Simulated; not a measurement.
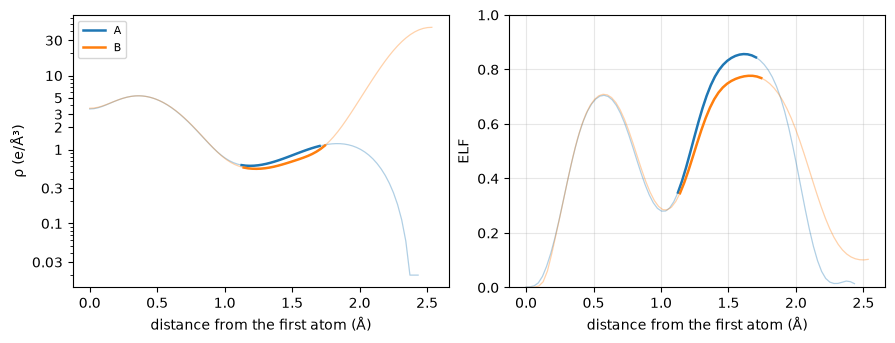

Figure. WSeS. Valence pseudo-density and ELF along straight lines between neighbouring atoms. Thin, pale parts lie inside the atomic spheres.

Space group P3m1; a cell that goes back to a database of computed crystals (as listed there, or changed since), not necessarily the ambient phase; started from the WSeS prototype, which need not be the ambient phase; the program warned that a starting moment wasn't kept; spin-polarised, but the moments vanished.

Computed with an electronic-structure code, DFT PBE, scalar-relativistic, plane waves, PAW.

Core electrons are frozen (PAW), and the valence fields are smoothed inside the atomic spheres.

```
S Se W
1.0
     3.25114    0.00000    0.00000
    -1.62557    2.81557    0.00000
     0.00000    0.00000   23.13272
S Se W
2 2 2
Direct
  0.33333 0.66667 0.07138
  0.33333 0.66667 0.20533
  0.00000 0.00000 0.53719
  0.00000 0.00000 0.38983
  0.00000 0.00000 0.13835
  0.33333 0.66667 0.46352
```

Which curve belongs to which contact (W–S and W–Se)? The first atom named is at distance zero.

Curve A: W–S (2.43 Å): ρ at the midpoint is about 0.6 e/Å³; the ELF peaks at about 0.85 in the valence shell of S, 0.8 Å from its nucleus, and is about 0.50 at the midpoint. Curve B: W–Se (2.54 Å): the density is about 0.55 e/Å³ at the midpoint; the ELF is about 0.55 at the midpoint.

The run behind this (6 atoms in its input, 3 SCF iterations) needed 94 s of wall time on 4 threads of Intel Xeon Platinum 8259CL (Skylake/Cascade Lake), with a peak memory of 1.9 GiB. The command was `dft run input.yaml --threads 4 --pin off --max-ram 7168MiB --backend cpu --events-out ev --progress --plain --runs-dir out`. The host was shared, so the time is rough. The program was a development build.
